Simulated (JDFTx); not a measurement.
# Energy of W along an even scaling of the cell

System: W (1 atom in the cell).
Method: Kohn-Sham DFT of a periodic cell, LDA, PseudoDojo-SR-LDA-0.4.1-standard, no spin polarisation (JDFTx 1.7.0 (patched build)).

The 7 runs differ only in the geometry, by an even scaling of the cell at fixed fractional positions. The structure derives from an entry of the Crystallography Open Database.

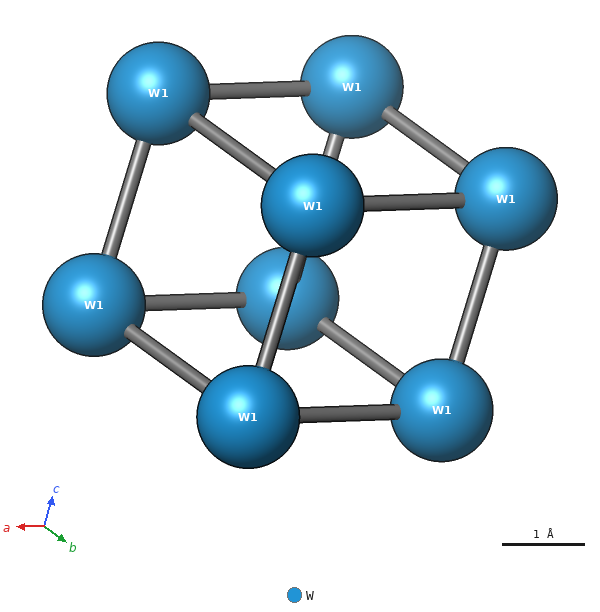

Figure 1. The structure of run 4 (ball-and-stick view of the cell of the calculation, seen at an oblique angle; atoms are numbered from 1 in the order of the input). An atom can appear more than once, as a periodic image.

## Input of run 4
```
lattice \
   -2.9901986847     2.9901986847     2.9901986847 \
    2.9901986847    -2.9901986847     2.9901986847 \
    2.9901986847     2.9901986847    -2.9901986847
coords-type Lattice
ion W      0.0000000000     0.0000000000     0.0000000000 1

ion-species pseudo/W.upf
elec-cutoff 35
elec-ex-corr lda-PW
kpoint-folding 12 12 12
elec-smearing Fermi 0.0018374661
elec-n-bands 13
electronic-SCF nIterations 100 energyDiffThreshold 1e-09
electronic-minimize nIterations 30 energyDiffThreshold 1e-7
forces-output-coords Cartesian

dump-name run.$VAR
dump End Ecomponents EigStats BandEigs Kpoints Forces Stress ElecDensity Dtot KEdensity
```

Command:
```bash
jdftx -c 1 -i W.in -o W.out
```

Run 3 differs from it as follows:
```diff
-   -2.9901986847     2.9901986847     2.9901986847 \
-    2.9901986847    -2.9901986847     2.9901986847 \
-    2.9901986847     2.9901986847    -2.9901986847
+   -2.9701296324     2.9701296324     2.9701296324 \
+    2.9701296324    -2.9701296324     2.9701296324 \
+    2.9701296324     2.9701296324    -2.9701296324
```

## Results, with one run withheld

| run | volume per atom (Å³) | free energy per atom, from the lowest run given (meV) | pressure (GPa) |
| --- | --- | --- | --- |
| 1 | 14.897 | 13.34 | 10.41 |
| 2 | 15.214 | 0.00 | 2.98 |
| 3 | 15.531 | ? | ? |
| 4 | 15.848 | 13.98 | −9.81 |
| 5 | 16.165 | 38.73 | −15.30 |
| 6 | 16.482 | 73.82 | −20.24 |
| 7 | 16.798 | 118.22 | −24.72 |

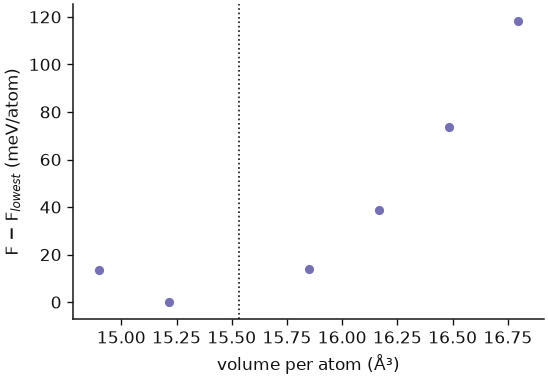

Figure 2. Free energy per atom of the runs given; the dotted line marks run 3.

What should run 3 give?

A cubic polynomial in V^(−2/3) (the Birch–Murnaghan form), fitted to the 6 runs given, misses them by at most 0.02 meV per atom. With x = V^(−2/3) − 0.15830 Å⁻², it reads F = 15.797 − 9620.8 x + 1.3528e+06 x² − 7.0022e+05 x³ (meV per atom). At run 3 it gives 0.67 meV per atom, and the run itself gives 0.67. The slope of the fit gives a pressure −dF/dV of −3.63 GPa there, and the run prints −3.73 GPa. The two needn't agree exactly: the fit is approximate, and the printed stress is taken on a finite basis. The fit has its minimum at 15.356 Å³ per atom, where V d²F/dV² gives 327 GPa: the bulk modulus at this level, since symmetry fixes the shape and the positions.

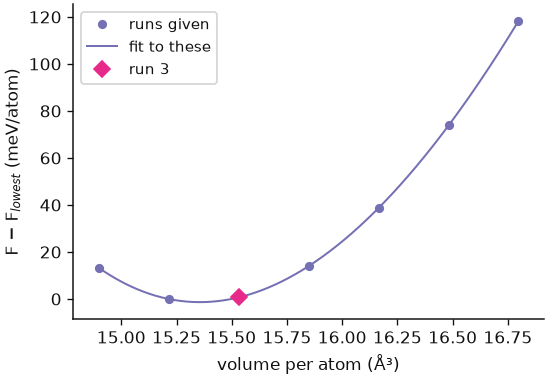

Figure 3. The fit and the withheld run.

## Some lines of the output (run 3)
```
[...]
unit cell volume = 104.806
     Etot =      -69.2549494037157842
        F =      -69.2551423504568788
	HOMO-LUMO gap: +0.001642
	Optical gap  : +0.021223 at state 59 ( [ +0.250000 +0.333333 -0.333333 ] spin 0 )
```

Notes: Spin–orbit coupling is left out, which matters for W.

Run times: 7 timed runs behind this (LDA equation of state) took 15 to 16 s of wall time each (median 16 s), on one thread of Intel Xeon 6975P-C (Granite Rapids). The hosts were shared with other jobs.
